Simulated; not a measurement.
## Single-point calculation, with input and output: Ta27N26 (part 1 of 3)

Ta27N26 (defect cell, 53 atoms in the cell), computed with DFT PBE, scalar-relativistic, plane waves, PAW, spin-polarised.

The structure derives from an entry of the Crystallography Open Database.

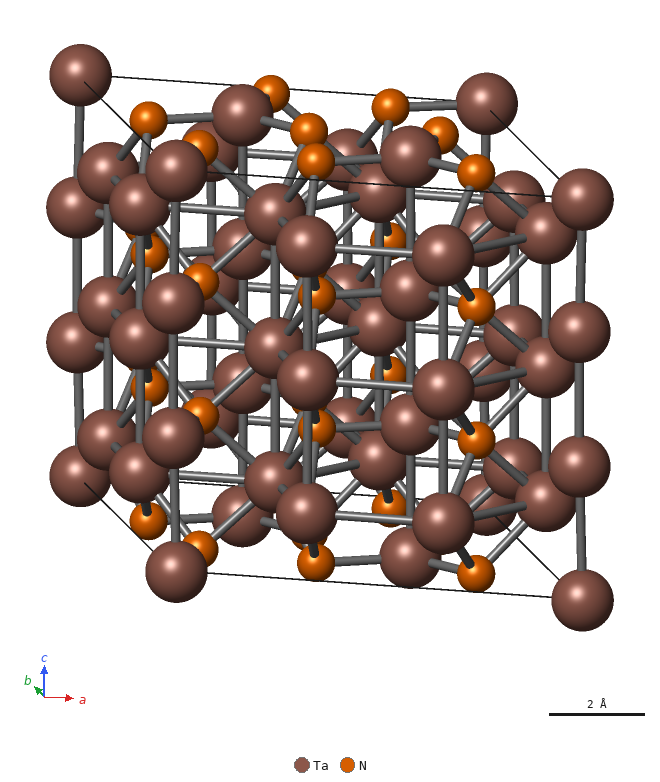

The structure (ball-and-stick view of the cell of the calculation, seen slightly off an axis). An atom can appear more than once, as a periodic image.

## Results in brief

- outcome: converged
- electrons treated: 481
- free energy: −278214.5464 eV
- Fermi energy: 19.442 eV
- gap on the k-point mesh: none (metallic)
- net moment of the cell: 0.00 μB
- integrated absolute moment: 0.00 μB
- largest force (length of the vector): 0.016 eV/Å
- hardware: 8 threads of Arm Neoverse V2, 24 GiB of memory available, shared host
- wall time: 4.5 min (CPU time 34 min)
- peak memory: 7.5 GiB

## Notes

Warnings of the run: starting moments were lost or changed. Spin–orbit coupling is left out, which matters for Ta.

## The input
```yaml
crystal:
  lattice:
    - [7.794, 4.499868, 0.0]
    - [-7.794, 4.499868, 0.0]
    - [0.0, 0.0, 8.733]
  atoms:
    - { symbol: Ta, position: [0.3323793037, 0.3326843888, 0.1660938793] }
    - { symbol: Ta, position: [0.3327150451, 0.3339081422, 0.499811248] }
    - { symbol: Ta, position: [0.3323738766, 0.3326741528, 0.833521423] }
    - { symbol: Ta, position: [0.6676544488, 0.0006321357, 0.165845259] }
    - { symbol: Ta, position: [0.6678191895, 0.000178456, 0.499806874] }
    - { symbol: Ta, position: [0.6676509522, 0.0006217279, 0.8337631271] }
    - { symbol: Ta, position: [-7.30302e-05, 0.6684671514, 0.167207544], spin: 0.2 }
    - { symbol: Ta, position: [0.0002815771, 0.6661070482, 0.4997975752] }
    - { symbol: Ta, position: [-0.0001234114, 0.6684139638, 0.8323628949], spin: 0.2 }
    - { symbol: Ta, position: [0.3317885015, 1.0002933404, 0.167271693], spin: 0.2 }
    - { symbol: Ta, position: [0.3340727004, 0.9998942732, 0.4998123599] }
    - { symbol: Ta, position: [0.3317550226, 1.0002594354, 0.8323804166], spin: 0.2 }
    - { symbol: Ta, position: [0.6674937056, 0.6677990901, 0.1660847456] }
    - { symbol: Ta, position: [0.6662720911, 0.6674653029, 0.4997954256] }
    - { symbol: Ta, position: [0.6674807303, 0.6677921528, 0.8335088752] }
    - { symbol: Ta, position: [-0.0004321345, 0.332567762, 0.165847421] }
    - { symbol: Ta, position: [1.15289e-05, 0.3323811352, 0.4998048838] }
    - { symbol: Ta, position: [-0.0004263666, 0.332564038, 0.8337584628] }
    - { symbol: Ta, position: [0.0084159265, -0.0082725473, -0.0001963872], spin: 0.2 }
    - { symbol: Ta, position: [0.0020304562, -0.0018244701, 0.331750869] }
    - { symbol: Ta, position: [0.0020253984, -0.0018427061, 0.6678654528] }
    - { symbol: Ta, position: [0.3308611243, 0.6693239977, -0.0001998489] }
    - { symbol: Ta, position: [0.3324878065, 0.6676990671, 0.3324867895] }
    - { symbol: Ta, position: [0.3324885326, 0.6677011777, 0.6671176806] }
    - { symbol: Ta, position: [0.6654168996, 0.3347308434, -0.000187547] }
    - { symbol: Ta, position: [0.6660167211, 0.3341677946, 0.3329432048] }
    - { symbol: Ta, position: [0.6660174454, 0.3341611854, 0.6666647856] }
    - { symbol: "N", position: [0.1330062471, 0.8671948223, 0.3372986348] }
    - { symbol: "N", position: [0.1330022924, 0.867173732, 0.6623098607] }
    - { symbol: "N", position: [0.4636092238, 0.5365493547, -0.0001965584] }
    - { symbol: "N", position: [0.4635176999, 0.5366743265, 0.3327273878] }
    - { symbol: "N", position: [0.4635164298, 0.5366662746, 0.6668885262] }
    - { symbol: "N", position: [0.7965218432, 0.2036829557, -0.0001943083] }
    - { symbol: "N", position: [0.7973883622, 0.2028241932, 0.3330616884] }
    - { symbol: "N", position: [0.7973886788, 0.2028105618, 0.6665461501] }
    - { symbol: "N", position: [0.4013651986, 0.1999949871, -0.0001868903] }
    - { symbol: "N", position: [0.404351421, 0.2030862765, 0.33396787] }
    - { symbol: "N", position: [0.4043502509, 0.2030660434, 0.6656679278] }
    - { symbol: "N", position: [0.743997164, 0.8729297685, -0.0001923279] }
    - { symbol: "N", position: [0.7395413719, 0.8698063158, 0.3327413926] }
    - { symbol: "N", position: [0.7395314589, 0.8698028181, 0.6668661528] }
    - { symbol: "N", position: [0.0687090305, 0.5373933786, -0.0002016681] }
    - { symbol: "N", position: [0.0704583383, 0.534250781, 0.3332876396] }
    - { symbol: "N", position: [0.0704661663, 0.5342372854, 0.666304701] }
    - { symbol: "N", position: [0.1272616379, 0.2561968224, -0.0001933601] }
    - { symbol: "N", position: [0.1303801989, 0.2606591259, 0.3327308675] }
    - { symbol: "N", position: [0.1303777088, 0.2606475755, 0.6668775699] }
    - { symbol: "N", position: [0.462811715, 0.931470375, -0.0001858463] }
    - { symbol: "N", position: [0.4659666609, 0.9297370689, 0.3333017677] }
    - { symbol: "N", position: [0.4659504147, 0.9297350653, 0.6663210435] }
    - { symbol: "N", position: [0.8001319706, 0.5987634519, -0.0002065423] }
    - { symbol: "N", position: [0.7971266933, 0.5958392116, 0.3339169355] }
    - { symbol: "N", position: [0.7971036012, 0.5958347904, 0.6656612163] }
magnetization:
  spin_polarized: true
basis:
  ecutwfc: 420
  fft_grid_basis: typed
kpoints:
  mp_grid: { grid: [3, 3, 2] }
hamiltonian:
  xc: pbe
  pseudopotentials: { kind: paw }
scf:
  occupations: { method: gaussian, width: 0.05 }
output:
  forces: true
  stress: false
  eigenvalues: true
  bader: true
  write_density: true
  volumetric_format: npy
  populations: true
```

Command:
```bash
dft run input.yaml --threads 8 --pin off --max-ram 16384MiB --backend cpu --events-out ev --progress --plain --runs-dir out
```

## Log
```
Engine: dft, aarch64-unknown-linux-gnu
Pseudopotentials: kind: paw
Pseudopotential: Ta, paw, valence charge 13, recommended cutoff 420 eV (normal), Ta.paw
Pseudopotential: N, paw, valence charge 5, recommended cutoff 420 eV (normal), N.paw
Functional definition: PBE
  parameter kappa = 0.804
  parameter beta = 0.06672455060314922
  exchange = pbe_x(kappa = kappa, mu = beta*pi^2/3)
  correlation = pbe_c(beta = beta)
Crystal: 53 atoms, lattice volume = 612.567 Å³
Basis set: ecut = 420 eV, 11897 PW (Γ), exchange–correlation on 128×128×120 points (8 copies of the dense FFT grid, shifted against one another)
Bands: 294, of which v1, the nominal top of the filled ones, is band 241 counted from 1 (240 counted from 0)
Symmetry: 1 space group operations
Space group: P1 (ITA 1), of the structure as read, at distance tolerance 8.5e-5 Å
Magnetic group: BNS 1.1 (UNI 1), of the structure as read, at distance tolerance 8.5e-5 Å
k-points: 10 of 18 (time reversal used)
Non-local potential: Ta, projectors of the file, l = 0: 3, l = 1: 2, l = 2: 2, l = 3: 1
Non-local potential: N, projectors of the file, l = 0: 2, l = 1: 2, l = 2: 1
PAW form: soft (Blöchl's): semilocal exchange-correlation on the pseudo side does not see the compensation charge
PAW one-centre angular grid: Ta, 590 points (default); XC on 64 Gauss nodes
PAW one-centre angular grid: N, 110 points (default); XC on 64 Gauss nodes
Initial density: superposition of atomic densities (chi_scale 0.1, normalization cell, long waves kept (reshape's long-wave potential 0.22 eV rms))
Starting moments: Σ|m| = 1 μB on 5 of 53 sites
Initial wavefunctions: pseudopotential atomic-orbital guess
Functional: x = pbe(κ = 0.804, μ = 0.2195149727645171), c = pbe(β = 0.06672455060314922)
SCF iter   1: F=—  HF=-278222.240212 eV  |F-HF|=—  |Δ(HF+E_count)|=         —  Δρ=3.48e-2 (↑3.47e-2 ↓3.48e-2)  dr2=4.79e1  dr2_m=2.16e-2  M=0.125 μB ∫|m|=0.211 μB  β_m=0.30  ethr=3.10e-3  ⟨swp⟩=5.8  Hψ=21693  notcnv=0  defer=356
Mixer restart at iter 1: flushing history
preconditioner: auto → Kerker (q_TF=auto, 2.621 Å⁻¹)  [metal: Δε(μ)=0.012 eV  Ē_g=9.773 eV  σ=0.050 eV  W_gap=0.13  n_scr=198 (ndim 8)  ℏωp=24.4 eV  f_vac=0.000  D(μ)=11.53/eV (n_scr^D=70)]
spin=Collinear: Kerker preconditioning applied to the charge; magnetization (m = ρ↑ − ρ↓) channel mixes plain (no charge-response kernel on spin).
SCF iter   2: F=—  HF=-278216.994780 eV  |F-HF|=—  |Δ(HF+E_count)|=    5.25e0  Δρ=2.24e-2 (↑2.22e-2 ↓2.24e-2)  dr2=2.13e1  dr2_m=1.12e-2  M=0.104 μB ∫|m|=0.183 μB  β_m=0.51  ethr=3.10e-3  ⟨swp⟩=2.0  Hψ=8916  notcnv=0  defer=907
SCF iter   3: F=—  HF=-278214.848968 eV  |F-HF|=—  |Δ(HF+E_count)|=    2.15e0  Δρ=8.10e-3 (↑7.97e-3 ↓8.10e-3)  dr2=3.40e0  dr2_m=8.41e-4  M=0.085 μB ∫|m|=0.121 μB  β_m=0.69  ethr=3.10e-3  ⟨swp⟩=2.8  Hψ=8175  notcnv=0  defer=920
SCF iter   4: F=—  HF=-278214.488205 eV  |F-HF|=—  |Δ(HF+E_count)|=   3.61e-1  Δρ=1.86e-3 (↑1.86e-3 ↓1.84e-3)  dr2=1.73e-1  dr2_m=1.26e-5  M=0.062 μB ∫|m|=0.073 μB  β_m=0.83  ethr=7.07e-4  ⟨swp⟩=2.7  Hψ=7517  notcnv=0  defer=916
SCF iter   5: F=—  HF=-278214.549296 eV  |F-HF|=—  |Δ(HF+E_count)|=   6.11e-2  Δρ=9.13e-4 (↑9.13e-4 ↓8.89e-4)  dr2=3.72e-2  dr2_m=4.52e-6  M=0.049 μB ∫|m|=0.057 μB  β_m=0.92  ethr=3.60e-5  ⟨swp⟩=2.0  Hψ=8808  notcnv=0  defer=916
SCF iter   6: F=—  HF=-278214.545371 eV  |F-HF|=—  |Δ(HF+E_count)|=   3.92e-3  Δρ=3.28e-4 (↑3.25e-4 ↓3.28e-4)  dr2=6.33e-3  dr2_m=2.19e-6  M=0.041 μB ∫|m|=0.047 μB  β_m=0.89  ethr=7.74e-6  ⟨swp⟩=2.0  Hψ=7972  notcnv=0  defer=916
SCF iter   7: F=—  HF=-278214.546335 eV  |F-HF|=—  |Δ(HF+E_count)|=   9.64e-4  Δρ=1.77e-4 (↑1.62e-4 ↓1.77e-4)  dr2=2.53e-3  dr2_m=1.44e-6  M=0.035 μB ∫|m|=0.041 μB  β_m=0.93  ethr=1.32e-6  ⟨swp⟩=2.0  Hψ=8429  notcnv=0  defer=916
SCF iter   8: F=—  HF=-278214.546415 eV  |F-HF|=—  |Δ(HF+E_count)|=   8.03e-5  Δρ=8.35e-5 (↑7.59e-5 ↓8.35e-5)  dr2=4.48e-4  dr2_m=1.19e-6  M=0.031 μB ∫|m|=0.036 μB  β_m=0.94  ethr=5.25e-7  ⟨swp⟩=2.0  Hψ=7893  notcnv=0  defer=916
SCF iter   9: F=—  HF=-278214.546374 eV  |F-HF|=—  |Δ(HF+E_count)|=   4.11e-5  Δρ=2.80e-5 (↑2.80e-5 ↓1.94e-5)  dr2=2.45e-5  dr2_m=8.76e-7  M=0.026 μB ∫|m|=0.030 μB  β_m=0.97  ethr=9.30e-8  ⟨swp⟩=2.0  Hψ=7887  notcnv=0  defer=916
SCF iter  10: F=—  HF=-278214.546413 eV  |F-HF|=—  |Δ(HF+E_count)|=   3.86e-5  Δρ=1.47e-5 (↑1.47e-5 ↓1.24e-5)  dr2=3.97e-6  dr2_m=6.45e-7  M=0.023 μB ∫|m|=0.026 μB  β_m=0.98  ethr=5.10e-9  ⟨swp⟩=2.0  Hψ=8597  notcnv=0  defer=916
SCF iter  11: F=—  HF=-278214.546414 eV  |F-HF|=—  |Δ(HF+E_count)|=   1.59e-6  Δρ=1.08e-5 (↑9.38e-6 ↓1.08e-5)  dr2=6.73e-7  dr2_m=4.66e-7  M=0.019 μB ∫|m|=0.022 μB  β_m=0.99  ethr=8.26e-10  ⟨swp⟩=2.0  Hψ=9311  notcnv=0  defer=916
SCF iter  12: F=—  HF=-278214.546416 eV  |F-HF|=—  |Δ(HF+E_count)|=   1.58e-6  Δρ=8.36e-6 (↑7.17e-6 ↓8.36e-6)  dr2=3.65e-7  dr2_m=3.00e-7  M=0.015 μB ∫|m|=0.018 μB  β_m=1.00  ethr=1.40e-10  ⟨swp⟩=3.0  Hψ=10876  notcnv=0  defer=916
SCF iter  13: F=—  HF=-278214.546418 eV  |F-HF|=—  |Δ(HF+E_count)|=   1.53e-6  Δρ=6.45e-6 (↑6.45e-6 ↓4.32e-6)  dr2=2.69e-7  dr2_m=1.51e-7  M=0.011 μB ∫|m|=0.012 μB  β_m=1.00  ethr=7.59e-11  ⟨swp⟩=3.0  Hψ=11506  notcnv=0  defer=916
SCF iter  14: F=—  HF=-278214.546418 eV  |F-HF|=—  |Δ(HF+E_count)|=   4.84e-7  Δρ=4.34e-6 (↑4.34e-6 ↓4.33e-6)  dr2=5.30e-8  dr2_m=9.95e-8  M=0.009 μB ∫|m|=0.010 μB  β_m=1.00  ethr=5.59e-11  ⟨swp⟩=2.8  Hψ=10607  notcnv=0  defer=916
SCF iter  15: F=—  HF=-278214.546419 eV  |F-HF|=—  |Δ(HF+E_count)|=   9.35e-7  Δρ=1.99e-6 (↑1.30e-6 ↓1.99e-6)  dr2=8.41e-8  dr2_m=8.51e-9  M=0.003 μB ∫|m|=0.003 μB  β_m=1.00  ethr=1.10e-11  ⟨swp⟩=4.0  Hψ=14840  notcnv=0  defer=916
SCF iter  16: F=—  HF=-278214.546419 eV  |F-HF|=—  |Δ(HF+E_count)|=   7.15e-8  Δρ=6.75e-7 (↑6.15e-7 ↓6.75e-7)  dr2=1.35e-8  dr2_m=5.91e-10  M=0.001 μB ∫|m|=0.001 μB  β_m=1.00  ethr=1.10e-11  ⟨swp⟩=3.1  Hψ=11691  notcnv=0  defer=916
SCF iter  17: F=-278214.546419 eV  HF=-278214.546419 eV  |F-HF|=5.24e-9  |Δ(HF+E_count)|=   4.42e-9  Δρ=3.68e-7 (↑3.68e-7 ↓3.43e-7)  dr2=6.25e-9  dr2_m=1.18e-11  M=0.000 μB ∫|m|=0.000 μB  ethr=2.81e-12  ⟨swp⟩=10.8  Hψ=27848  notcnv=0
SCF 1 converged in 17 iterations: F = -278214.546419 eV  dr2 = 6.25e-9
  greatest PAW one-centre occupation: 1.000 electrons in one spin orbital (limit 2), on the Ta atom at site 25 (counted from 0), in its partial waves of l = 0
```

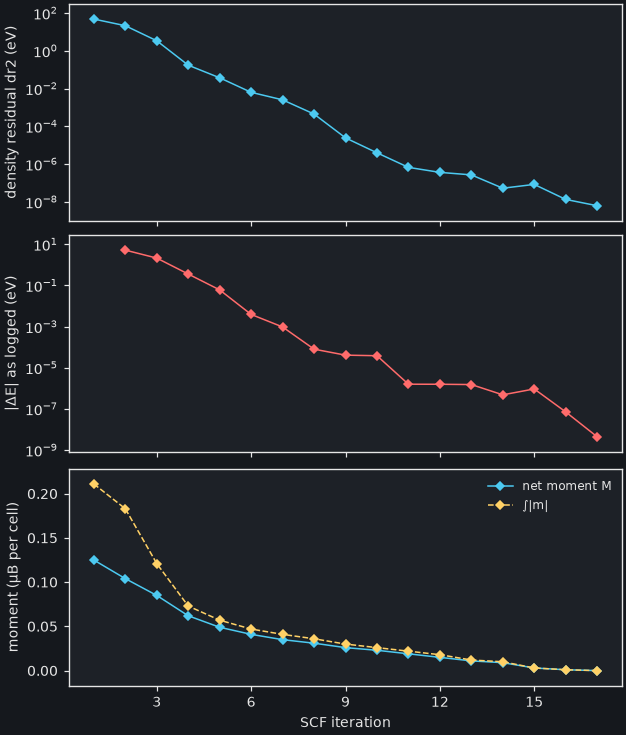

Convergence of the self-consistent field: density residual dr2, size of the energy change and magnetic moment against the SCF iteration. The residual falls almost steadily, with no more than small rises. The net moment goes from 0.1 to 0.0 μB per cell, and ∫|m| falls to zero.

```
WARN: the starting moments were not kept: the SCF closed with an absolute magnetisation of 1.3e-4 μB, where they sum to 1 μB in size (5 sites). That is at most 0.1 of that sum. Measured as dr2_m measures the in/out step, that magnetisation stands 7.0e-10 eV from none, at or under the dr2_threshold of 1.0e-7 eV: it is no larger than a step whose dr2_m would equal this threshold. The system may hold no moment; this SCF shows only that its start led to no more than that. To try another start: raise the starting moments (crystal.atoms[].spin, magnetization.per_species, magnetization.initial_magnetization, or on a non-collinear deck that types none of these the spinor_matrix: blocks that start its atoms; where the total moment is fixed, keep their sum and leave initial_magnetization as it is; typed ones take the place of any that the run laid by itself, positive ones on a crystal's lanthanoids without a Hubbard term where scf.initial_density.shell_occupations: [] is typed) or, if the notice of its spin-set hold's release reads "site moments contracting" or "site moments show no strong build", lengthen the hold (scf.mixing.spin_hold: { on: { confirm: 4 } }). Each may lead to a state that holds a moment. A second SCF, from the converged charge density, with the starting moments and any scf.initial_density.shell_occupations laid on it anew, would have followed, and was not run: the deck does not ask for one (magnetization.retry_lost_moments is false, the default). To let it run, set magnetization.retry_lost_moments: true and run the deck again, where that key's refused combinations let it; where memory then withholds it, that run's warning says so.
SCF converged after 17 iterations
Magnetization: 0.0001 μB (240.5001 up, 240.4999 down)
Absolute magnetization: 0.0001 μB (∫|ρ↑−ρ↓|, with the PAW one-centre terms)
Spin contamination: 0.0000 ħ² per cell (⟨S²⟩ above its minimum at these occupations)
Per-site moments (μB) at R_I (Å): [(4.948398059602821e-8, 0.8906169346388789), (4.511654002392373e-7, 0.8903207203242157), (4.8233044724274103e-8, 0.8906282706143575), (2.836361545818696e-7, 0.8911978679219603), (2.7968913340924335e-7, 0.8909165355592688), (2.8454616877582237e-7, 0.8912289037844284), (7.758357803377048e-6, 0.8881923835346184), (6.911604794766633e-7, 0.8802737948148347), (7.74829299107974e-6, 0.888128680185275), (7.761500595867993e-6, 0.8881219137940033), (6.915182187996611e-7, 0.8802461421397039), (7.773095338232304e-6, 0.8881296164843955), (4.956107311549587e-8, 0.8906143165852147), (4.5436154868834747e-7, 0.8903873388872674), (5.022400666140937e-8, 0.8906171028514154), (2.8413475934100027e-7, 0.8912001760371856), (2.8296944919690277e-7, 0.8909067958906336), (2.8526869477557607e-7, 0.8912242605567067), (5.071320856854134e-6, 0.8515697202480753), (-3.702989087606432e-7, 0.8424337779140484), (-3.7114296064699835e-7, 0.8424471668030328), (1.7816328572964128e-7, 0.8428134527248481), (1.1641534069411558e-7, 0.8424846716633193), (1.1774556033549189e-7, 0.8424627567446105), (1.3422255491427685e-6, 0.842827913456173), (7.387381176404938e-7, 0.8412690870157438), (7.372422782409239e-7, 0.8412747969390482), (-5.417501305641434e-9, 0.8424337779140484), (-6.005344829007339e-9, 0.8424471668030328), (5.731167393675454e-7, 0.8536622567101891), (2.493366296204283e-7, 0.8425126455440629), (2.4879060793965597e-7, 0.8425388590350978), (4.124026394913055e-8, 0.842827913456173), (1.0764511795741281e-7, 0.8446361819650821), (1.077365199567862e-7, 0.844657447284654), (1.0805381451672992e-6, 0.8489924316881298), (1.392786993132566e-7, 0.8412690870157438), (1.3796765240324633e-7, 0.8412747969390482), (8.281460899663485e-7, 0.8515697202480753), (3.943379276081085e-7, 0.8439840170057885), (3.939323811753345e-7, 0.8440005678389694), (1.7554353483506517e-7, 0.8428315065122899), (9.147629357029713e-7, 0.8424846716633193), (9.15224236873351e-7, 0.8424627567446105), (8.311639587165552e-7, 0.8517272181401369), (3.96085453486106e-7, 0.8439670017925035), (3.9626646110029073e-7, 0.8439886501280236), (1.769587932456104e-7, 0.8428134527248481), (9.153630343652375e-7, 0.8425133341450529), (9.1439729727457e-7, 0.8424992817467153), (1.0824211783433168e-6, 0.8489305624490588), (1.3743224995931448e-7, 0.8412880765765073), (1.3926703057978858e-7, 0.8412954591851526)]
Free energy (F): -278214.546419 eV
Harris-Foulkes:  -278214.546419 eV  (|F-HF|=5.24e-9)
Internal energy: -278214.527801 eV  (E = F + TS)
E sigma→0 (E₀):  -278214.537110 eV
Entropy (-TS):   -0.018618 eV (-0.351 meV/atom)
Fermi energy:    19.442048 eV
--- Per-component energies (eV) ---
  E_band       = -2068.643071
  E_kinetic    = 13347.405629
  E_local      = -18434.791890  (includes V_loc(G=0)·N_el)
  E_nonlocal   = 1575.529196
  E_hartree    = 6271.572356
  E_xc         = -7489.289470
  E_vxc        = -7534.940488  (∫ρ·V_xc dr)
  E_paw        = -230029.285014  (= ΣΔE_a)
  E_vpaw       = -3564.997876  (= ΣTr[D̂ρ^β])
  E_aug_tail   = 0.007561  (compensation charges beyond the density's cutoff)
  E_ewald      = -43455.676170
  E_smearing   = -0.018618  (= −TS)
  E_closure    = 0.000000  (closes the sum)
  Σ components = -278214.546419   (vs F -278214.546419, Δ=0.00e0)
```
